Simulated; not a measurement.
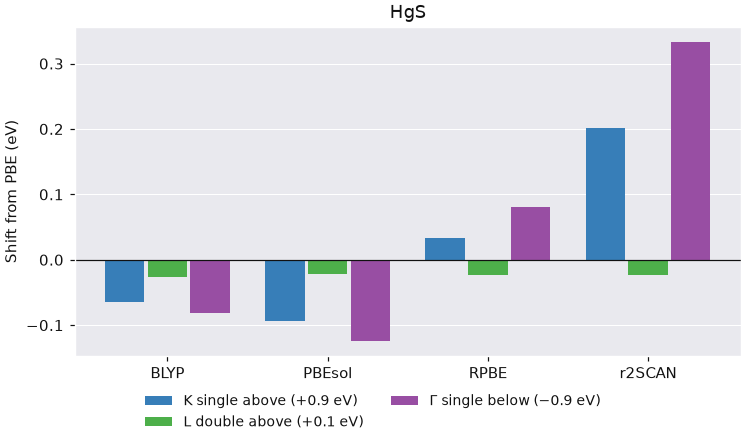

Levels near the Fermi level of rocksalt HgS, space group Fm-3m, 2 atoms in the primitive cell (cubic a = 5.582 Å), a metal, by five methods on one cell, as shifts from PBE. Each level is counted from the Fermi level of its run and named by k point, degeneracy (spin aside) and side; the legend gives its PBE energy.

### Which method departs most from PBE, and how?

r2SCAN: it moves K single above by +0.20 eV, L double above by −0.02 eV and Γ single below by +0.33 eV. At these levels the other methods stay within 0.12 eV of PBE.

```csv
method,K single above (eV),L double above (eV),Γ single below (eV)
BLYP,0.80,0.11,−0.93
PBE,0.86,0.13,−0.85
PBEsol,0.77,0.11,−0.98
RPBE,0.89,0.11,−0.77
r2SCAN,1.06,0.11,−0.52
```

Settings. BLYP: all-electron LAPW, 8×8×8 k mesh, Fermi-Dirac smearing of 0.05 eV. PBE: all-electron LAPW, 8×8×8 k mesh, Gaussian smearing of 0.019 eV. PBEsol: all-electron LAPW, 8×8×8 k mesh, Fermi-Dirac smearing of 0.05 eV. RPBE: all-electron LAPW, 8×8×8 k mesh, Gaussian smearing of 0.1 eV. r2SCAN: all-electron LAPW, 8×8×8 k mesh, Fermi-Dirac smearing of 0.05 eV. No run carries moments or holds spin-orbit coupling.

Spin-orbit coupling is left out, which matters for Hg. The usual form of HgS is cinnabar. The meshes or smearings differ, which moves the Fermi levels by some hundredths of an eV or more.

Wall time of the runs with 2 atoms in the input: RPBE single point, 4.7 s; PBE single point, 7.6 s; BLYP band structure, 8.5 s; PBEsol band structure, 10 s; r2SCAN band structure, 12 s. They ran on one thread of various Arm Neoverse and Intel Xeon processors. Each time covers all that its run computed. The hosts were shared, and the program was a development build.
